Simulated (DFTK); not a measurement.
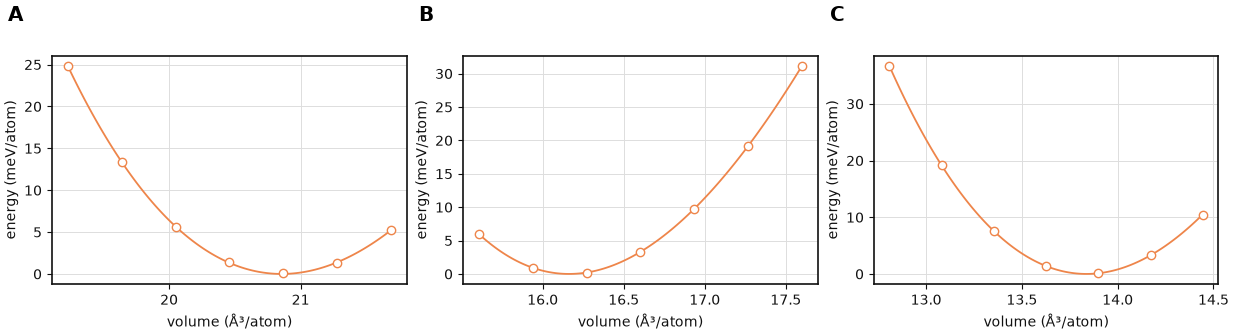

Each panel shows the energy against volume for one of these solids: AgCl, Fm-3m (No. 225); Al, Fm-3m (No. 225); BAs, F-43m (No. 216).

Calculation (DFTK 0.8.2): plane-wave DFT, no spin polarisation; energies at scaled volumes of the given cell, shape and fractions fixed, counted from the fit's minimum, third-order Birch-Murnaghan fit. Level: r2SCAN.

**Which panel belongs to which solid?**

A is AgCl (energy from 0.06 meV/atom to 24.82 meV/atom, V0 20.86 Å³/atom, B0 54.2 GPa); B is Al (energy from 0.21 meV/atom to 31.13 meV/atom, V0 16.16 Å³/atom, B0 93.2 GPa); C is BAs (energy from 0.12 meV/atom to 36.66 meV/atom, V0 13.84 Å³/atom, B0 136 GPa).

For Al, limits of the calculation: coarse k mesh.

Run times: 3 timed runs behind this (r2SCAN equation of state) took 10 to 15 min of wall time each, on one thread of Intel Xeon Platinum 8259CL (Skylake/Cascade Lake) or Intel Xeon Platinum 8488C (Sapphire Rapids). The hosts were shared with other jobs.
